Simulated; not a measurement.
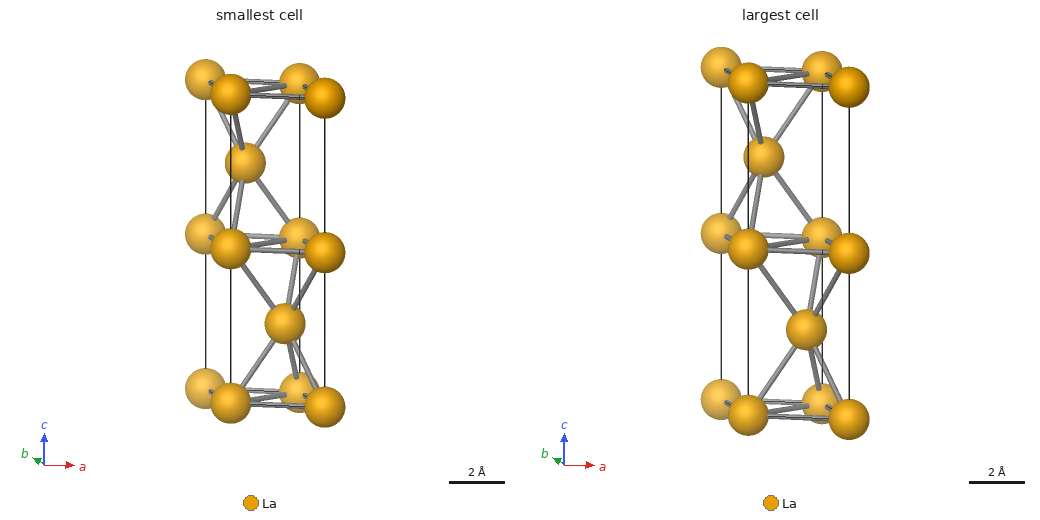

La, double hexagonal close-packed (α-La type), space group P6₃/mmc (No. 194), relaxed (cell and atoms, zero pressure) with six functionals; the smallest and the largest of the relaxed conventional cells are drawn to one scale (sticks follow a distance rule). The start was a structure as deposited in the Crystallography Open Database.

Alike in all runs: unnamed code; potentials built-in PAW; cutoff 420 eV; k mesh 8 × 8 × 3 on the run's cell of 4 atoms; occupations fermi-dirac, width 0.05 eV; no spin polarisation; no spin-orbit coupling. All runs are metallic.

| level | volume (Å³/atom) | a (Å) | c (Å) |
| --- | --- | --- | --- |
| LDA | 32.26 | 3.593 | 11.544 |
| BLYP | 39.88 | 3.852 | 12.416 |
| PBEsol | 33.98 | 3.656 | 11.744 |
| RPBE | ? | ? | ? |
| PBE | 37.09 | 3.761 | 12.113 |
| revPBE | 38.50 | 3.807 | 12.271 |

**Fill in the row of RPBE.**

Volume 39.06 Å³/atom; a 3.825 Å; c 12.332 Å. That is between revPBE and BLYP in volume.

**Order the levels by the relaxed volume, smallest first.**

LDA (32.26 Å³/atom), PBEsol (33.98 Å³/atom), PBE (37.09 Å³/atom), revPBE (38.50 Å³/atom), RPBE (39.06 Å³/atom), BLYP (39.88 Å³/atom). Rows within a few tenths of a per cent can't be told apart.

Caveat: the plane-wave basis is chosen anew once the cell has moved, so the energies of steps on either side of that aren't comparable; the relaxed volumes lie -14 to +7 % from the starting cell.

Wall times with 4 atoms in the input: PBE cell relaxation, 12 s; revPBE cell relaxation, 13 s; BLYP cell relaxation, 15 s; PBEsol cell relaxation, 15 s; RPBE cell relaxation, 15 s; LDA cell relaxation, 17 s. They ran on 2 threads of Arm Neoverse V2. The times give a sense of scale, and aren't a controlled comparison. The hosts were shared, so the times are rough. The program was a development build.
